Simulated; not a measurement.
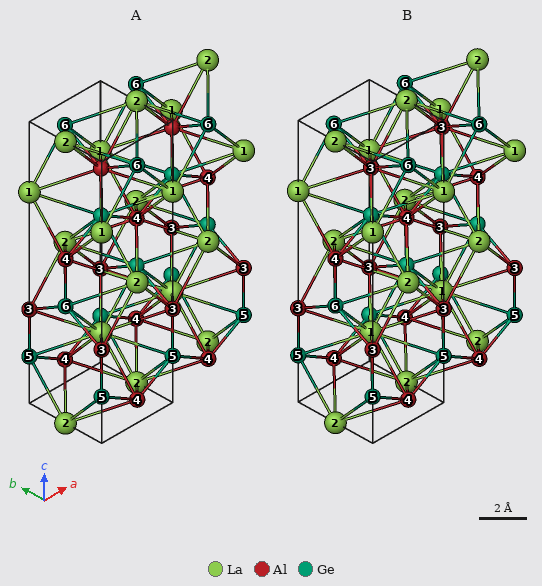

Two geometries of a crystal of LaAlGe (built on the LaAlGe-type type): one is the relaxed structure, the other was perturbed away from it. The picture is a ball-and-stick view of the conventional cell (2 times the calculation's cell), repeated 2 × 1 × 1 with one cell outlined, seen from a free direction. Lengths and directions refer to the drawn axes.

These are results of DFT r2SCAN, scalar-relativistic, plane waves, PAW, not measurements. (plane-wave cutoff 500 eV; k-point mesh 10 × 10 × 10; occupations gaussian; smearing width 0.05 eV; no spin polarisation)

> Which one is perturbed?

Structure B is the perturbed one. The cell is strained by +3.0 % along b and none across it (volume +3.0 %), the atoms keeping their fractional coordinates. No relaxation follows. Near-neighbour distances before and after: Al–Ge 2.509 → 2.509 to 2.566 Å, Ge–La 3.287 → 3.287 to 3.331 Å, Al–La 3.295 → 3.295 to 3.339 Å, Al–La 3.331 → 3.375 Å. The space group (tolerance 0.01 Å) goes from I4_1md (No. 109) to Imm2 (No. 44). It costs 7.6 meV per atom. The pressure goes from 0.0 to −1.9 GPa. The principal stresses (compression positive) are −1.1 GPa along c, −1.3 GPa along a, −3.2 GPa along b. The largest force is 0.22 eV/Å, on Ge6, along −c.

Wall-clock times with 6 atoms in the input: r2SCAN single point, 22 s; r2SCAN fixed-volume relaxation, 28 s. They ran on 4 threads of Intel Xeon 6975P-C (Granite Rapids). Launch command: `dft run input.yaml --threads 4 --pin off --max-ram 8192MiB --backend cpu --events-out ev --progress --plain --runs-dir out`. This isn't a like-for-like benchmark. The hosts were shared, and the program was a development build.
